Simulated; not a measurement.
The structure in question:

```xyz
8
Lattice="5.8509 0.0000 0.0000 -2.9254 5.0670 0.0000 0.0000 0.0000 31.6121" Properties=species:S:1:pos:R:3 pbc="T T T"
Cl    1.9341    3.4060   14.3770
Cl   -0.9913    5.0390   14.3770
Cl   -0.9428    1.6890   14.3770
Ti    0.0000    3.3780   15.8061
Ti   -2.9254    5.0670   15.8061
Cl    0.9913    5.0390   17.2351
Cl   -1.9341    3.4060   17.2351
Cl    0.9428    1.6890   17.2351
```

Give a crystallographic description of this input.

The stoichiometry is TiCl₃. The cell holds 8 atoms (2 Ti, 6 Cl), Z = 2. The polyhedra are TiCl6 octahedra; they share edges. Cl is surrounded by two Ti in a bent arrangement at 2.40 Å. Each Ti atom is coordinated by six Cl in an octahedral arrangement at 2.40 Å. Some metal-metal contacts may not be counted. The contacts within bonding distance build TiCl3 layers parallel to (001).

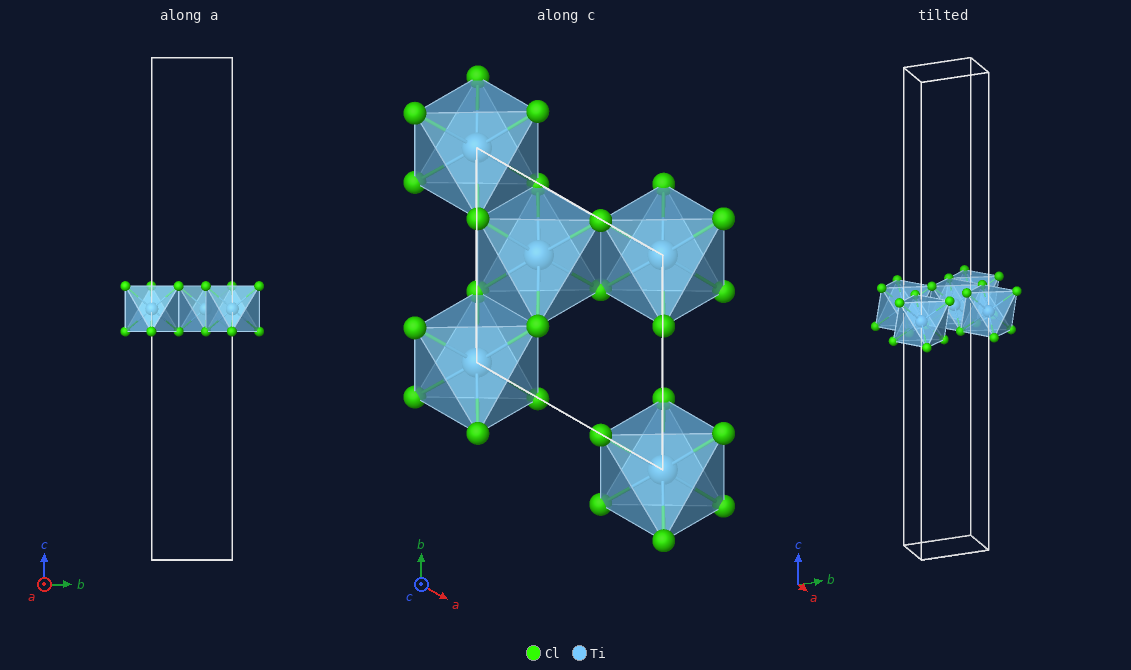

This polyhedral model is shown along the a axis, along the c axis and slightly off an axis. The outline marks the simulation cell. Some neighbours outside the box are added. Colours: titanium blue, chlorine green.

The model was built from a structure based on an entry of the Crystallography Open Database, from which, or from its relaxed cell, a slab was cut. The cell was then strained or its atoms displaced on purpose. The atoms were relaxed in a fixed cell with the program, DFT PBE+D3(BJ), scalar-relativistic, plane waves, PAW.

The PBE+D3(BJ) relaxation behind this (8 atoms in its input) took 57 s (wall time) on 4 threads of Intel Xeon Platinum 8124M (Skylake/Cascade Lake), with a peak memory of 1.9 GiB. Launch command: `dft run input.yaml --threads 4 --pin off --max-ram 10240MiB --backend cpu --events-out ev --progress --plain --runs-dir out`. The host was shared, so the time is rough. The program was a development build.
